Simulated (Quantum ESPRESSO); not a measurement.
## A series of single points on H

System: H (1 atom in the cell).
Method: Kohn-Sham DFT of a periodic cell, PBE, SSSP 1.3 efficiency PBE, no spin polarisation (Quantum ESPRESSO 7.5).

The 7 runs differ only in the geometry, by an even scaling of the cell at fixed fractional positions. The structure derives from a Materials Project entry.

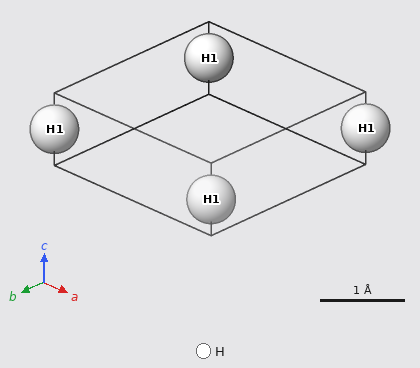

Figure 1. The structure of run 4 (ball-and-stick view of the cell of the calculation, seen at an oblique angle; atoms are numbered from 1 in the order of the input). An atom can appear more than once, as a periodic image.

**The input of run 4**
```
&CONTROL
  calculation = 'scf'
  prefix = 'pwscf'
  outdir = './tmp'
  pseudo_dir = './pseudo'
  tprnfor = .true.
  tstress = .true.
  disk_io = 'low'
/
&SYSTEM
  ibrav = 0
  nat = 1
  ntyp = 1
  ecutwfc = 60
  ecutrho = 480
  nbnd = 5
  occupations = 'smearing'
  smearing = 'fd'
  degauss = 0.00367493
/
&ELECTRONS
  conv_thr = 2d-10
  electron_maxstep = 120
  mixing_beta = 0.5
/
ATOMIC_SPECIES
H      1.0080 H.pbe-rrkjus_psl.1.0.0.UPF
CELL_PARAMETERS angstrom
   2.6496387389    0.0000000000    0.0000000000
   0.0000000000    2.6496387389    0.0000000000
   0.0000000000    0.0000000000    0.9804929200
ATOMIC_POSITIONS crystal
H      0.0000000000    0.0000000000    0.5000000000
K_POINTS automatic
10 10 26 0 0 0
```

**File pp_density.in of run 4**
```
&INPUTPP
  prefix = 'pwscf'
  outdir = './tmp'
  filplot = 'density.dat'
  plot_num = 0
/
&PLOT
  nfile = 1
  filepp(1) = 'density.dat'
  iflag = 3
  output_format = 6
  fileout = 'density.cube'
/
```

**File pp_potential.in of run 4**
```
&INPUTPP
  prefix = 'pwscf'
  outdir = './tmp'
  filplot = 'potential.dat'
  plot_num = 11
/
&PLOT
  nfile = 1
  filepp(1) = 'potential.dat'
  iflag = 3
  output_format = 6
  fileout = 'potential.cube'
/
```

Command:
```bash
OMP_NUM_THREADS=1 pw.x -in pw.in > pw.out
OMP_NUM_THREADS=1 pp.x -in pp_density.in > pp_density.out
OMP_NUM_THREADS=1 pp.x -in pp_potential.in > pp_potential.out
```

Lattice vectors (Å) and fractional positions of run 4:
```
   2.649639    0.000000    0.000000
   0.000000    2.649639    0.000000
   0.000000    0.000000    0.980493
H   0.000000  0.000000  0.500000
```

Run 3 has the same physical settings and fractional positions; its lattice vectors (Å) are:
```
   2.631855    0.000000    0.000000
   0.000000    2.631855    0.000000
   0.000000    0.000000    0.973912
```

**Results, with one run withheld**

| run | volume per atom (Å³) | free energy per atom, from the lowest run given (meV) | pressure (GPa) |
| --- | --- | --- | --- |
| 1 | 6.471 | 9.88 | 4.52 |
| 2 | 6.608 | 6.40 | 3.54 |
| 3 | 6.746 | ? | ? |
| 4 | 6.884 | 1.82 | 1.80 |
| 5 | 7.021 | 0.59 | 1.03 |
| 6 | 7.159 | 0.00 | 0.31 |
| 7 | 7.297 | 0.01 | −0.35 |

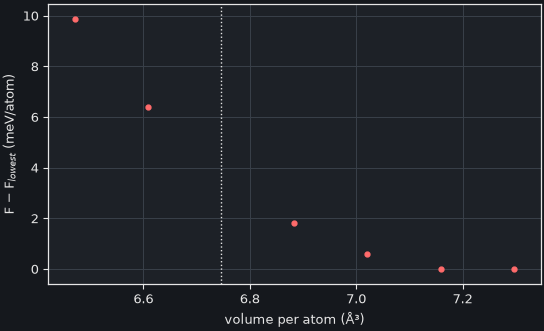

Figure 2. Free energy per atom of the runs given; the dotted line marks run 3.

Fit the runs given and predict run 3.

A cubic polynomial in V^(−2/3) (the Birch–Murnaghan form), fitted to the 6 runs given, misses them by at most 0.01 meV per atom. With x = V^(−2/3) − 0.27601 Å⁻², it reads F = 1.6747 + 407.54 x + 23613 x² − 30653 x³ (meV per atom). At run 3 it gives 3.73 meV per atom, and the run itself gives 3.74. The slope of the fit gives a pressure −dF/dV of 2.66 GPa there, and the run prints 2.64 GPa. The fit has its minimum at 7.227 Å³ per atom, where V d²F/dV² gives 34.4 GPa. Cell shape and fractional positions are held, so this is the stiffness under even scaling; the relaxed bulk modulus wasn't computed.

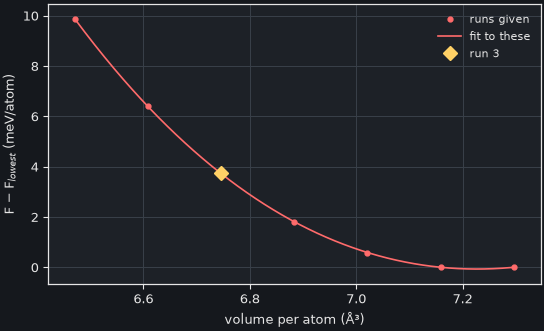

Figure 3. The fit and the withheld run.

**Some lines of the output (run 3)**
```
[...]
     unit-cell volume          =      45.5240 (a.u.)^3
     number of k points=   294  Fermi-Dirac smearing, width (Ry)=  0.0037
     total energy              =      -1.14031353 Ry
     total energy              =      -1.13923595 Ry
     total energy              =      -1.13942057 Ry
     total energy              =      -1.13942156 Ry
     total energy              =      -1.13942158 Ry
     the Fermi energy is    -1.0178 ev
!    total energy              =      -1.13942158 Ry
     The total energy is F=E-TS. E is the sum of the following terms:
     Computing stress (Cartesian axis) and pressure
          total   stress  (Ry/bohr**3)                   (kbar)     P=       26.36
```

Cost: 7 timed runs behind this (PBE single point) needed 2.3 to 2.9 s of wall time each (median 2.3 s), on one thread of AMD EPYC 9R14 (Zen 4). The hosts were shared, so the times are rough.
